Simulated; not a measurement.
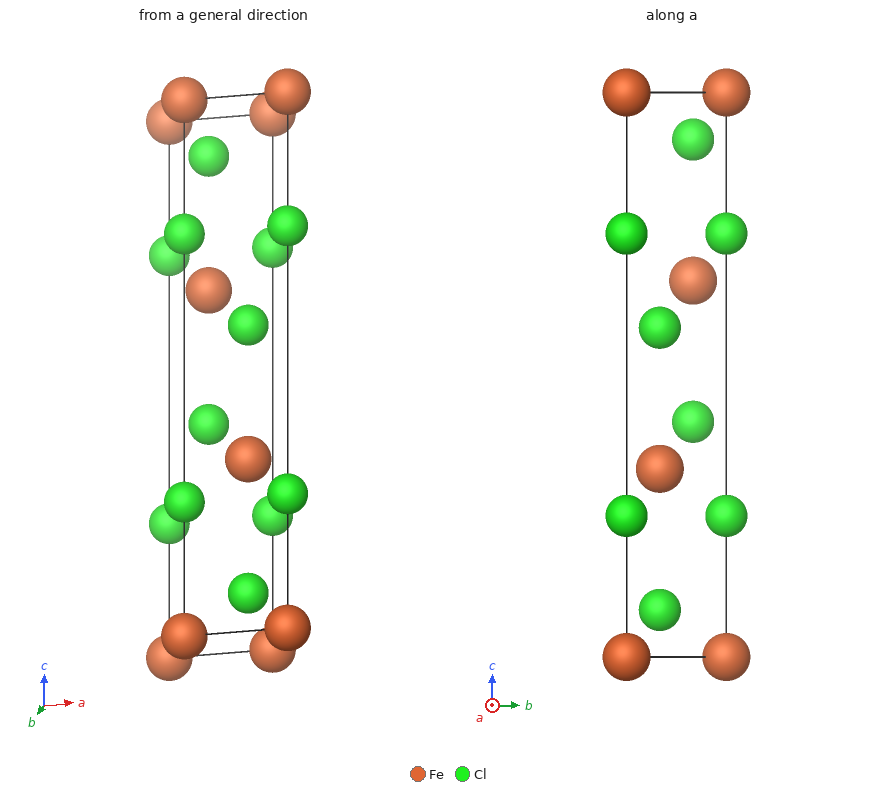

Crystal structure, spheres-only style, seen from a general direction and along the a axis. The edges of the conventional unit cell are marked.

Unit-cell dimensions: a = 3.58 Å, b = 3.58 Å, c = 17.54 Å, α = 90.00°, β = 90.00°, γ = 120.00°.

### Formula?

FeCl₂. The cell holds 3 Fe, 6 Cl, counting shared atoms by their share.

### State the lattice type.

Rhombohedral (trigonal R) lattice; the crystal system is trigonal.

### Identify the space group.

R-3m (No. 166), with Fe on 3a and Cl on 6c.

### Which known structure type is this?

Cadmium chloride (CdCl₂) type.

The cell started as a structure as deposited in the Crystallography Open Database. Earlier steps of the study may have refined or changed the cell and positions. A calculation with the program used it as input.

The run behind this (6 atoms in its input) took 5.6 min of wall time on 2 threads (processor not recorded). The program was a development build.
